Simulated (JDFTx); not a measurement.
**Run report: W, geometry relaxation (part 2 of 2)**

The same run, continued: W (1 atom in the cell); Kohn-Sham DFT of a periodic cell, TPSS, SG15-PBE-1.2, no spin polarisation (JDFTx 1.7.0 (patched build)); cutoff 1088.45 eV, 4×4×4 k-mesh, fermi-dirac of 0.05 eV. The structure derives from an entry of the Crystallography Open Database. The settings are looser than a standard set-up, so the numbers are not reference values.

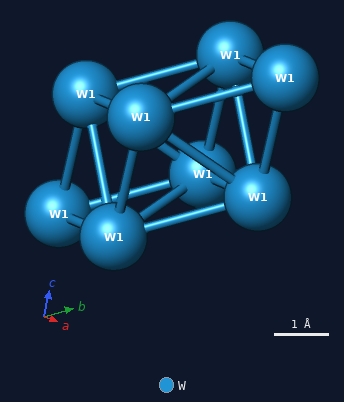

*The geometry at step 3 of the log (ball-and-stick view of the cell of the calculation, seen slightly off an axis; atoms are numbered from 1 in the order of the input).*

### Output, continued
```
# Energy components:
   Eewald =     -236.8401359855301394
       EH =       48.1788699910684741
     Eloc =     -115.2344899780235039
      Enl =      -48.0494042614095491
      Exc =      -21.0908163907426527
       KE =      101.2537570509626903
-------------------------------------
     Etot =     -271.7822195736746949
       TS =        0.0007391316348435
-------------------------------------
        F =     -271.7829587053095111

LatticeMinimize: Iter:   3  F: -271.782958705309511  |grad|_K:  1.673e-06  alpha:  1.000e+00  linmin: -1.000e+00

-------- Electronic minimization -----------
Will mix electronic and kinetic density at each iteration.
	FillingsUpdate:  mu: +1.253843561  nElectrons: 28.000000
	FillingsUpdate:  mu: +1.253835969  nElectrons: 28.000000
SCF: Cycle:  0   F: -271.782958704698956   dF: -1.102e-10   |Residual|: 2.092e-05   |deigs|: 0.000e+00
	FillingsUpdate:  mu: +1.253836742  nElectrons: 28.000000
SCF: Cycle:  1   F: -271.782958704990449   dF: -2.915e-10   |Residual|: 1.432e-04   |deigs|: 1.499e-06
SCF: Converged (|Delta E|<1.000000e-09 for 2 iters).

Setting wave functions to eigenvectors of Hamiltonian
LatticeMinimize: 	Wolfe criterion not satisfied: alpha: 1  (E-E0)/|gdotd0|: 18.3911  gdotd/gdotd0: -21.0485 (taking cubic step)

-------- Electronic minimization -----------
Will mix electronic and kinetic density at each iteration.
	FillingsUpdate:  mu: +1.253836742  nElectrons: 28.000000
	FillingsUpdate:  mu: +1.253848838  nElectrons: 28.000000
SCF: Cycle:  0   F: -271.782958703940665   dF: -4.822e-10   |Residual|: 4.243e-05   |deigs|: 0.000e+00
	FillingsUpdate:  mu: +1.253847114  nElectrons: 28.000000
SCF: Cycle:  1   F: -271.782958704369150   dF: -4.285e-10   |Residual|: 2.291e-04   |deigs|: 3.292e-06
SCF: Converged (|Delta E|<1.000000e-09 for 2 iters).

Setting wave functions to eigenvectors of Hamiltonian
LatticeMinimize: 	Wolfe criterion not satisfied: alpha: 0.0139766  (E-E0)/|gdotd0|: 54.2035  gdotd/gdotd0: 34.3683 (taking cubic step)

-------- Electronic minimization -----------
Will mix electronic and kinetic density at each iteration.
	FillingsUpdate:  mu: +1.253847114  nElectrons: 28.000000
	FillingsUpdate:  mu: +1.253839031  nElectrons: 28.000000
SCF: Cycle:  0   F: -271.782958704767509   dF: -3.786e-10   |Residual|: 3.721e-05   |deigs|: 0.000e+00
	FillingsUpdate:  mu: +1.253840684  nElectrons: 28.000000
SCF: Cycle:  1   F: -271.782958704813780   dF: -4.627e-11   |Residual|: 1.379e-04   |deigs|: 3.110e-06
SCF: Converged (|Delta E|<1.000000e-09 for 2 iters).

Setting wave functions to eigenvectors of Hamiltonian
LatticeMinimize: 	Wolfe criterion not satisfied: alpha: 5.98808e-07  (E-E0)/|gdotd0|: 28.5746  gdotd/gdotd0: -28.8346 (taking cubic step)

-------- Electronic minimization -----------
Will mix electronic and kinetic density at each iteration.
	FillingsUpdate:  mu: +1.253840684  nElectrons: 28.000000
	FillingsUpdate:  mu: +1.253846950  nElectrons: 28.000000
SCF: Cycle:  0   F: -271.782958705034048   dF: -2.205e-10   |Residual|: 2.726e-05   |deigs|: 0.000e+00
	FillingsUpdate:  mu: +1.253845726  nElectrons: 28.000000
SCF: Cycle:  1   F: -271.782958705064289   dF: -3.024e-11   |Residual|: 9.672e-05   |deigs|: 2.295e-06
SCF: Converged (|Delta E|<1.000000e-09 for 2 iters).

Setting wave functions to eigenvectors of Hamiltonian
LatticeMinimize: 	Wolfe criterion not satisfied: alpha: 2.09143e-15  (E-E0)/|gdotd0|: 14.1349  gdotd/gdotd0: 20.8263 (taking cubic step)

-------- Electronic minimization -----------
Will mix electronic and kinetic density at each iteration.
	FillingsUpdate:  mu: +1.253845726  nElectrons: 28.000000
	FillingsUpdate:  mu: +1.253841180  nElectrons: 28.000000
SCF: Cycle:  0   F: -271.782958705161207   dF: -9.697e-11   |Residual|: 1.959e-05   |deigs|: 0.000e+00
	FillingsUpdate:  mu: +1.253842062  nElectrons: 28.000000
SCF: Cycle:  1   F: -271.782958705199235   dF: -3.803e-11   |Residual|: 6.417e-05   |deigs|: 1.653e-06
SCF: Converged (|Delta E|<1.000000e-09 for 2 iters).

Setting wave functions to eigenvectors of Hamiltonian
LatticeMinimize: 	Undoing step.

-------- Electronic minimization -----------
Will mix electronic and kinetic density at each iteration.
	FillingsUpdate:  mu: +1.253842062  nElectrons: 28.000000
	FillingsUpdate:  mu: +1.253845247  nElectrons: 28.000000
SCF: Cycle:  0   F: -271.782958705235046   dF: -3.587e-11   |Residual|: 1.360e-05   |deigs|: 0.000e+00
	FillingsUpdate:  mu: +1.253844633  nElectrons: 28.000000
SCF: Cycle:  1   F: -271.782958705256419   dF: -2.137e-11   |Residual|: 4.281e-05   |deigs|: 1.150e-06
SCF: Converged (|Delta E|<1.000000e-09 for 2 iters).

Setting wave functions to eigenvectors of Hamiltonian
LatticeMinimize: 	Step failed: resetting history.
# Lattice vectors:
R =
[            0      3.79426      3.79426  ]
[      3.79426            0      3.79426  ]
[      3.79426      3.79426            0  ]
unit cell volume = 109.247

# Strain tensor in Cartesian coordinates:
[   -0.0109184            0            0  ]
[            0   -0.0109184            0  ]
[            0            0   -0.0109184  ]

# Stress tensor in Cartesian coordinates [Eh/a0^3]:
[ -4.33973e-07            0            0  ]
[            0 -4.33973e-07            0  ]
[            0            0 -4.33973e-07  ]

# Ionic positions in lattice coordinates:
ion W   0.000000000000000   0.000000000000000   0.000000000000000 1

# Forces in Cartesian coordinates:
force W  -0.000000000000000   0.000000000000000   0.000000000000000 1

# Energy components:
   Eewald =     -236.8401359858883666
       EH =       48.1787858308258450
     Eloc =     -115.2343608363442513
      Enl =      -48.0493906036236780
      Exc =      -21.0908067685151295
       KE =      101.2536887885475210
-------------------------------------
     Etot =     -271.7822195749980665
       TS =        0.0007391302583645
-------------------------------------
        F =     -271.7829587052564193

LatticeMinimize: Iter:   4  F: -271.782958705256419  |grad|_K:  1.699e-05  alpha:  5.158e-32

-------- Electronic minimization -----------
Will mix electronic and kinetic density at each iteration.
	FillingsUpdate:  mu: +1.253844633  nElectrons: 28.000000
	FillingsUpdate:  mu: +1.253829741  nElectrons: 28.000000
SCF: Cycle:  0   F: -271.782958703138945   dF: -5.401e-10   |Residual|: 4.478e-05   |deigs|: 0.000e+00
	FillingsUpdate:  mu: +1.253831482  nElectrons: 28.000000
SCF: Cycle:  1   F: -271.782958704017176   dF: -8.782e-10   |Residual|: 2.810e-04   |deigs|: 3.347e-06
SCF: Converged (|Delta E|<1.000000e-09 for 2 iters).

Setting wave functions to eigenvectors of Hamiltonian
LatticeMinimize: 	Wolfe criterion not satisfied: alpha: 1  (E-E0)/|gdotd0|: 4.29304  gdotd/gdotd0: -4.1448 (taking cubic step)

-------- Electronic minimization -----------
Will mix electronic and kinetic density at each iteration.
	FillingsUpdate:  mu: +1.253831482  nElectrons: 28.000000
	FillingsUpdate:  mu: +1.253852807  nElectrons: 28.000000
SCF: Cycle:  0   F: -271.782958701176767   dF: -1.591e-09   |Residual|: 7.678e-05   |deigs|: 0.000e+00
	FillingsUpdate:  mu: +1.253849645  nElectrons: 28.000000
SCF: Cycle:  1   F: -271.782958702347116   dF: -1.170e-09   |Residual|: 3.992e-04   |deigs|: 6.021e-06
	FillingsUpdate:  mu: +1.253850841  nElectrons: 28.000000
[... 2 further cycles ...]
SCF: Cycle:  4   F: -271.782958705285921   dF: -1.951e-10   |Residual|: 4.151e-05   |deigs|: 2.381e-06
	FillingsUpdate:  mu: +1.253842687  nElectrons: 28.000000
SCF: Cycle:  5   F: -271.782958705292629   dF: -6.708e-12   |Residual|: 1.689e-05   |deigs|: 1.816e-06
SCF: Converged (|Delta E|<1.000000e-09 for 2 iters).

Setting wave functions to eigenvectors of Hamiltonian
# Lattice vectors:
R =
[            0      3.79426      3.79426  ]
[      3.79426            0      3.79426  ]
[      3.79426      3.79426            0  ]
unit cell volume = 109.247

# Strain tensor in Cartesian coordinates:
[   -0.0109183            0            0  ]
[            0   -0.0109183            0  ]
[            0            0   -0.0109183  ]

# Stress tensor in Cartesian coordinates [Eh/a0^3]:
[  3.34933e-07            0            0  ]
[            0  3.34933e-07            0  ]
[            0            0  3.34933e-07  ]

# Ionic positions in lattice coordinates:
ion W   0.000000000000000   0.000000000000000   0.000000000000000 1

# Forces in Cartesian coordinates:
force W   0.000000000000000  -0.000000000000000  -0.000000000000000 1

# Energy components:
   Eewald =     -236.8401127424864399
       EH =       48.1789037729585701
     Eloc =     -115.2345561020156879
      Enl =      -48.0494016609475665
      Exc =      -21.0908188181462748
       KE =      101.2537659774984178
-------------------------------------
     Etot =     -271.7822195731390025
       TS =        0.0007391321535994
-------------------------------------
        F =     -271.7829587052926286

LatticeMinimize: Iter:   5  F: -271.782958705292629  |grad|_K:  1.311e-05  alpha:  4.836e-02  linmin:  1.000e+00

-------- Electronic minimization -----------
Will mix electronic and kinetic density at each iteration.
	FillingsUpdate:  mu: +1.253842687  nElectrons: 28.000000
	FillingsUpdate:  mu: +1.253843968  nElectrons: 28.000000
SCF: Cycle:  0   F: -271.782958705287740   dF: -3.979e-13   |Residual|: 5.121e-06   |deigs|: 0.000e+00
	FillingsUpdate:  mu: +1.253843745  nElectrons: 28.000000
SCF: Cycle:  1   F: -271.782958705295130   dF: -7.390e-12   |Residual|: 1.443e-05   |deigs|: 4.204e-07
SCF: Converged (|Delta E|<1.000000e-09 for 2 iters).

Setting wave functions to eigenvectors of Hamiltonian
# Lattice vectors:
R =
[            0      3.79426      3.79426  ]
[      3.79426            0      3.79426  ]
[      3.79426      3.79426            0  ]
unit cell volume = 109.247

# Strain tensor in Cartesian coordinates:
[   -0.0109183            0            0  ]
[            0   -0.0109183            0  ]
[            0            0   -0.0109183  ]

# Stress tensor in Cartesian coordinates [Eh/a0^3]:
[ -1.58023e-07            0            0  ]
[            0 -1.58023e-07            0  ]
[            0            0 -1.58023e-07  ]

# Ionic positions in lattice coordinates:
ion W   0.000000000000000   0.000000000000000   0.000000000000000 1

# Forces in Cartesian coordinates:
force W   0.000000000000000  -0.000000000000000   0.000000000000000 1

# Energy components:
   Eewald =     -236.8401224527649163
       EH =       48.1788405191137272
     Eloc =     -115.2344541414521046
      Enl =      -48.0493973528618241
      Exc =      -21.0908121093959728
       KE =      101.2537259631437081
-------------------------------------
     Etot =     -271.7822195742173790
       TS =        0.0007391310777599
-------------------------------------
        F =     -271.7829587052951297

LatticeMinimize: Iter:   6  F: -271.782958705295130  |grad|_K:  6.187e-06  alpha:  1.000e+00  linmin:  1.000e+00
LatticeMinimize: Converged (|Delta F|<1.000000e-06 for 2 iters).

Dumping 'run.eigStats' ...
	eMin: -1.458291 at state 0 ( [ +0.000000 +0.000000 +0.000000 ] spin 0 )
	HOMO: +1.252150 at state 1 ( [ +0.000000 +0.000000 +0.250000 ] spin 0 )
	mu  : +1.253844
	LUMO: +1.279877 at state 2 ( [ +0.000000 +0.000000 +0.500000 ] spin 0 )
	eMax: +2.156665 at state 7 ( [ +0.250000 +0.500000 -0.250000 ] spin 0 )
	HOMO-LUMO gap: +0.027727
	Optical gap  : +0.053171 at state 2 ( [ +0.000000 +0.000000 +0.500000 ] spin 0 )
Done!
```

### Trajectory as extended XYZ (Å, eV, eV/Å), 7 frames, from step=0 to step=6
```
1
Lattice="0.0000 2.0300 2.0300 2.0300 0.0000 2.0300 2.0300 2.0300 0.0000" Properties=species:S:1:pos:R:3:forces:R:3 step=0 energy=-7395.57500
W     0.0000    0.0000    0.0000    0.0000   0.0000   0.0000
1
Lattice="0.0000 2.0269 2.0269 2.0269 0.0000 2.0269 2.0269 2.0269 0.0000" Properties=species:S:1:pos:R:3:forces:R:3 step=1 energy=-7395.57909
W     0.0000    0.0000    0.0000    0.0000   0.0000   0.0000
1
Lattice="0.0000 2.0078 2.0078 2.0078 0.0000 2.0078 2.0078 2.0078 0.0000" Properties=species:S:1:pos:R:3:forces:R:3 step=2 energy=-7395.59106
W     0.0000    0.0000    0.0000    0.0000   0.0000   0.0000
1
Lattice="0.0000 2.0078 2.0078 2.0078 0.0000 2.0078 2.0078 2.0078 0.0000" Properties=species:S:1:pos:R:3:forces:R:3 step=3 energy=-7395.59106
W     0.0000    0.0000    0.0000    0.0000   0.0000   0.0000
1
Lattice="0.0000 2.0078 2.0078 2.0078 0.0000 2.0078 2.0078 2.0078 0.0000" Properties=species:S:1:pos:R:3:forces:R:3 step=4 energy=-7395.59106
W     0.0000    0.0000    0.0000    0.0000   0.0000   0.0000
1
Lattice="0.0000 2.0078 2.0078 2.0078 0.0000 2.0078 2.0078 2.0078 0.0000" Properties=species:S:1:pos:R:3:forces:R:3 step=5 energy=-7395.59106
W     0.0000    0.0000    0.0000    0.0000   0.0000   0.0000
1
Lattice="0.0000 2.0078 2.0078 2.0078 0.0000 2.0078 2.0078 2.0078 0.0000" Properties=species:S:1:pos:R:3:forces:R:3 step=6 energy=-7395.59106
W     0.0000    0.0000    0.0000    0.0000   0.0000   0.0000
```

This output came from the following input.

### Input
```
include W.lattice
coords-type Lattice
include W.ionpos

ion-species pseudo/W.upf
elec-cutoff 40
elec-ex-corr mgga-TPSS
kpoint-folding 4 4 4
elec-smearing Fermi 0.0018374661
elec-n-bands 21
electronic-SCF nIterations 100 energyDiffThreshold 1e-09
electronic-minimize nIterations 30 energyDiffThreshold 1e-7
forces-output-coords Cartesian
lattice-minimize nIterations 40 energyDiffThreshold 1e-6

dump-name run.$VAR
dump End Ecomponents EigStats BandEigs Kpoints Forces Stress ElecDensity KEdensity
```

### File W.lattice
```
lattice \
    0.0000000000     3.8361440330     3.8361440330 \
    3.8361440330     0.0000000000     3.8361440330 \
    3.8361440330     3.8361440330     0.0000000000
```

### File W.ionpos
```
ion W      0.0000000000     0.0000000000     0.0000000000 1
```

Run as:
```bash
jdftx -c 1 -i W.in -o W.out
```

### Results in brief

- outcome: converged
- space group (tolerance 0.01 Å): Fm-3m (225)
- electrons treated: 28
- free energy: −7395.5911 eV
- Fermi energy: 34.119 eV
- gap on the k-point mesh: none (metallic)
- pressure: 0.00 GPa
- final volume: 16.19 Å³
- largest force (length of the vector) at the end: under 0.001 eV/Å
- final cell: a = 2.840 Å, b = 2.840 Å, c = 2.840 Å, α = 60.00°, β = 60.00°, γ = 60.00°
- hardware: 1 thread of AMD EPYC (Zen 5), 32 GiB of memory available, shared host

### Remarks

Settings noted for this run: functional set to TPSS. The settings depart from the standard set-up of this series, which can bear on the numbers. Points of doubt noted for this run: coarse mesh; metagga forces on grid. Spin–orbit coupling is left out, which matters for W.
